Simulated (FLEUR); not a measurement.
# Energy of MgSe along an even scaling of the cell

System: MgSe (F-43m, 2 atoms in the cell).
Method: Kohn-Sham DFT of a periodic cell, PBE, all-electron, no spin polarisation (FLEUR MaX-R8.1 (later development tree)).

The 7 runs differ only in the geometry, by an even scaling of the cell at fixed fractional positions. The structure derives from a Materials Project entry.

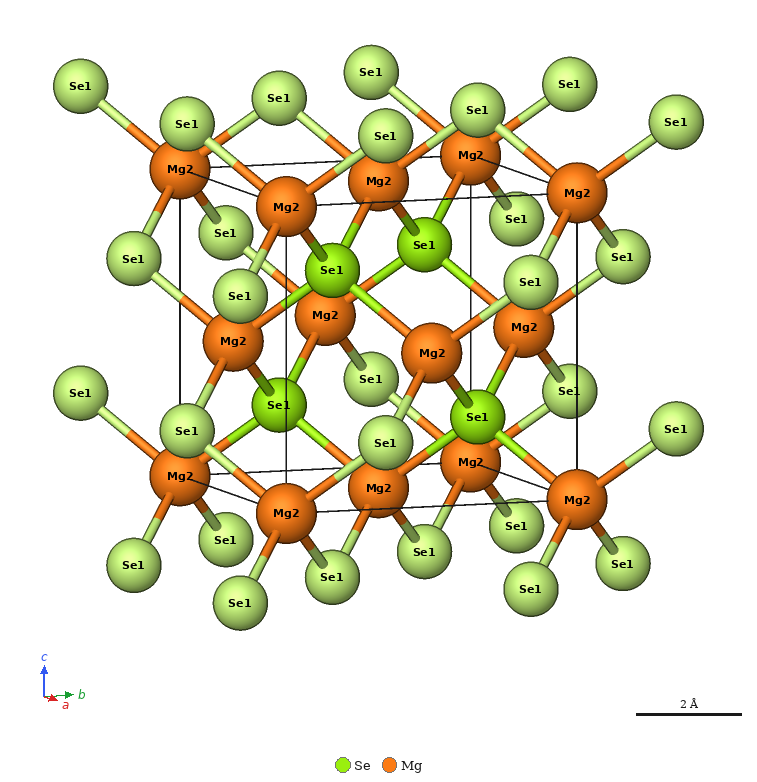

Figure 1. The structure of run 4 (ball-and-stick view of the cell 4 times as large as that of the calculation, set on its symmetry axes, seen slightly off an axis; neighbours outside the cell are drawn fainter; atoms are numbered from 1 in the order of the input).

## Input of run 4
```
<?xml version="1.0" encoding="UTF-8" standalone="no"?>
<fleurInput fleurInputVersion="0.39">
   <comment>
      MgSe                                                                                                
   </comment>
   <calculationSetup>
      <cutoffs Kmax="4.78" Gmax="14.8" GmaxXC="14.8" numbands="0"/>
      <scfLoop itmax="60" minDistance="0.00001" maxIterBroyd="15" imix="Anderson" alpha="0.05" precondParam="0.0" spinf="2.0" sdNocoIR="T"/>
      <coreElectrons ctail="T" frcor="F" kcrel="0" coretail_lmax="0"/>
      <xcFunctional name="pbe" relativisticCorrections="F"/>
      <magnetism jspins="1"/>
      <soc l_soc="F" theta="0.0" phi="0.0" spav="F"/>
      <expertModes spex="0" secvar="F"/>
      <geometryOptimization l_f="T" forcealpha="1.0" forcemix="BFGS" epsdisp="0.0005" epsforce="0.0002"/>
      <ldaU l_linMix="F" mixParam="0.05" spinf="1.0"/>
   </calculationSetup>
   <cell>
      <bzIntegration valenceElectrons="26.0" mode="hist" fermiSmearingEnergy="0.00183747">
         <kPointListSelection listName="default-1"/>
         <!-- k-points included here -->
         <xi:include xmlns:xi="http://www.w3.org/2001/XInclude" href="kpts.xml"> </xi:include>
      </bzIntegration>
      <!-- symmetry operations included here -->
      <xi:include xmlns:xi="http://www.w3.org/2001/XInclude" href="sym.xml"> </xi:include>
      <bulkLattice scale="1.0">
         <bravaisMatrix>
            <row-1>    0.0000000000000000     5.6104602257781799     5.6104602257781799</row-1>
            <row-2>    5.6104602257781799     0.0000000000000000     5.6104602257781799</row-2>
            <row-3>    5.6104602257781799     5.6104602257781799     0.0000000000000000</row-3>
         </bravaisMatrix>
      </bulkLattice>
   </cell>
   <atomSpecies>
      <species name="Selenium (Se)" element="Se" atomicNumber="34">
         <mtSphere radius="2.32" gridPoints="791" logIncrement="0.016"/>
         <atomicCutoffs lmax="10" lnonsphr="8"/>
         <electronConfig flipSpins="F">
            <coreConfig>(1s1/2) (2s1/2) (2p1/2) (2p3/2) (3s1/2) (3p1/2) (3p3/2)</coreConfig>
            <valenceConfig>(3d3/2) (3d5/2) (4s1/2) (4p1/2) (4p3/2)</valenceConfig>
            <stateOccupation state="(4p1/2)" spinUp="0.666667" spinDown="0.666667"/>
            <stateOccupation state="(4p3/2)" spinUp="1.333333" spinDown="1.333333"/>
         </electronConfig>
         <energyParameters s="4" p="4" d="4" f="4"/>
         <lo type="SCLO" l="2" n="3" eDeriv="0"/>
         <lo type="SCLO" l="0" n="4" eDeriv="2"/>
         <lo type="SCLO" l="1" n="4" eDeriv="2"/>
         <lo type="SCLO" l="3" n="4" eDeriv="2"/>
      </species>
      <species name="Magnesium (Mg)" element="Mg" atomicNumber="12">
         <mtSphere radius="2.05" gridPoints="697" logIncrement="0.016"/>
         <atomicCutoffs lmax="8" lnonsphr="6"/>
         <electronConfig flipSpins="F">
            <coreConfig>(1s1/2)</coreConfig>
            <valenceConfig>(2s1/2) (2p1/2) (2p3/2) (3s1/2)</valenceConfig>
         </electronConfig>
         <energyParameters s="3" p="2" d="3" f="4"/>
         <lo type="SCLO" l="0" n="2" eDeriv="0"/>
         <lo type="HELO" l="1" n="3" eDeriv="0"/>
         <lo type="HELO" l="1" n="3" eDeriv="1"/>
         <lo type="SCLO" l="2" n="3" eDeriv="2"/>
         <lo type="SCLO" l="3" n="4" eDeriv="2"/>
      </species>
   </atomSpecies>
   <atomGroups>
      <atomGroup species="Selenium (Se)">
         <relPos label="                   1">-1.000/4.000 -1.000/4.000 -1.000/4.000</relPos>
         <force calculate="T" relaxXYZ="TTT"/>
      </atomGroup>
      <atomGroup species="Magnesium (Mg)">
         <relPos label="                   2">.0000000000 .0000000000 .0000000000</relPos>
         <force calculate="T" relaxXYZ="TTT"/>
      </atomGroup>
   </atomGroups>
   <output dos="F" band="F" slice="F">
      <checks vchk="F" cdinf="F"/>
      <bandDOS minEnergy="-.5*Htr" maxEnergy="0.5*Htr" sigma="0.015" storeEVData="T"/>
      <vacuumDOS vacdos="F" integ="F" star="F" nstars="0" locx1="0.0" locy1="0.0" locx2="0.0" locy2="0.0" nstm="0" tworkf="0.0"/>
      <unfoldingBand unfoldBand="F" supercellX="1" supercellY="1" supercellZ="1"/>
      <plotting iplot="0" polar="F">
         <plot TwoD="T" vec1="  1.0  0.0  0.0" vec2="  0.0  1.0  0.0" vec3="  0.0  0.0  1.0" zero="  0.0  0.0  0.0" file="plot"/>
      </plotting>
      <chargeDensitySlicing numkpt="0" minEigenval="0.0" maxEigenval="0.0" nnne="0" pallst="F"/>
      <specialOutput eonly="F"/>
      <moessbauerParams electricFieldGradient="T" isomerShift="T" coreHyperfine="T" valenceHyperfine="T"/>
      <magneticCircularDichroism mcd="F" energyLo="-10.0" energyUp="0.0"/>
   </output>
  <!-- We include the file relax.xml here to enable relaxations (see documentation) -->
  <xi:include xmlns:xi="http://www.w3.org/2001/XInclude" href="relax.xml"> <xi:fallback/> </xi:include>
</fleurInput>
```

Command:
```bash
inpgen -f crystal.txt -profile fastHighL; fleur_MPI
```

Run 2 has the same physical settings and fractional positions; its lattice vectors (Å) are:
```
   0.000000    2.928802    2.928802
   2.928802    0.000000    2.928802
   2.928802    2.928802    0.000000
```

## Results, with one run withheld

| run | volume per atom (Å³) | free energy per atom, from the lowest run given (meV) | gap on the mesh (eV) |
| --- | --- | --- | --- |
| 1 | 24.600 | 32.96 | 2.94 |
| 2 | 25.123 | ? | ? |
| 3 | 25.646 | 9.16 | 2.75 |
| 4 | 26.170 | 2.94 | 2.66 |
| 5 | 26.693 | 0.00 | 2.58 |
| 6 | 27.216 | 0.05 | 2.50 |
| 7 | 27.740 | 2.83 | 2.42 |

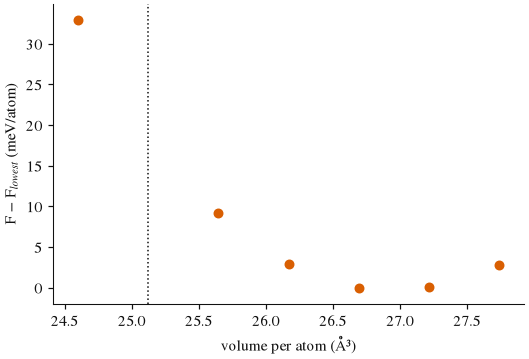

Figure 2. Free energy per atom of the runs given; the dotted line marks run 2.

What should run 2 give?

A cubic polynomial in V^(−2/3) (the Birch–Murnaghan form), fitted to the 6 runs given, misses them by at most 0.01 meV per atom. With x = V^(−2/3) − 0.11305 Å⁻², it reads F = 1.8457 + 2443.7 x + 6.8779e+05 x² + 3.3326e+05 x³ (meV per atom). At run 2 it gives 19.05 meV per atom, and the run itself gives 19.04. The fit has its minimum at 26.942 Å³ per atom, where V d²F/dV² gives 44.9 GPa: the bulk modulus at this level, since symmetry fixes the shape and the positions. The gap on the mesh goes, without turning, from 2.94 eV in run 1 to 2.42 eV in run 7; run 2 has 2.84 eV. These are gaps of this functional on this mesh, which can miss the band edges; they aren't the measured gap.

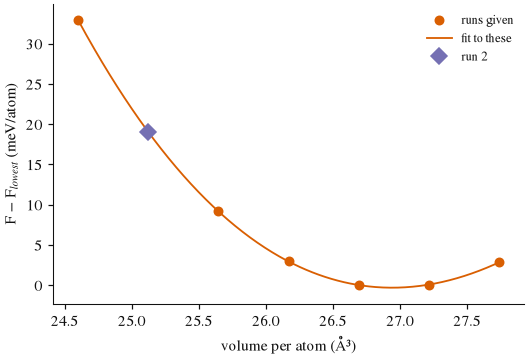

Figure 3. The fit and the withheld run.

## Output (run 2)
```
Welcome to FLEUR        (www.flapw.de)
      MaX-Release 8.1          (www.max-centre.eu)

 ========== k-point set info ==========
 Selected k-point list: default-1
 k-point list type: mesh
 8 x 8 x 8
 Number of k points: 29

 ------------Calculation Setup---------------------------
 Number of MPI-tasks      :            1
 Number of PE/node        :            1
 Number of OMP-threads    :            1
 Most efficient MPI parallelization for:
           1          29
 Additional eigenvalue parallelization possible
 Number of basis functions:          708
 Approximate size of matrices (H+S) per k-point:         0.015 GB
 --------------------------------------------------------

 Iteration:     1   Distance:       5.70841159 me/bohr^3

 Iteration:     2   Distance:       5.25168474 me/bohr^3

 Iteration:     3   Distance:       2.61070892 me/bohr^3

 Iteration:     4   Distance:       1.02488686 me/bohr^3

 Iteration:     5   Distance:       1.00244559 me/bohr^3

 Iteration:     6   Distance:       0.12750468 me/bohr^3

 Iteration:     7   Distance:       0.10478436 me/bohr^3

 Iteration:     8   Distance:       0.02620745 me/bohr^3

 Iteration:     9   Distance:       0.01603572 me/bohr^3

 Iteration:    10   Distance:       0.00499277 me/bohr^3

 Iteration:    11   Distance:       0.00048508 me/bohr^3

 Iteration:    12   Distance:       0.00055907 me/bohr^3

 Iteration:    13   Distance:       0.00003247 me/bohr^3

 Iteration:    14   Distance:       0.00005694 me/bohr^3

 Iteration:    15   Distance:       0.00000254 me/bohr^3

 ********************************************************************
 Run finished successfully
 Stop message:
   all done
 ********************************************************************
```

Wall-clock times with 2 atoms in the input: PBE equation of state (6 runs), 2.5 to 3.8 min each; PBE single point, 3.6 min. They ran on one thread of Arm Neoverse V1. Each time covers all that its run computed. The hosts were shared with other jobs.
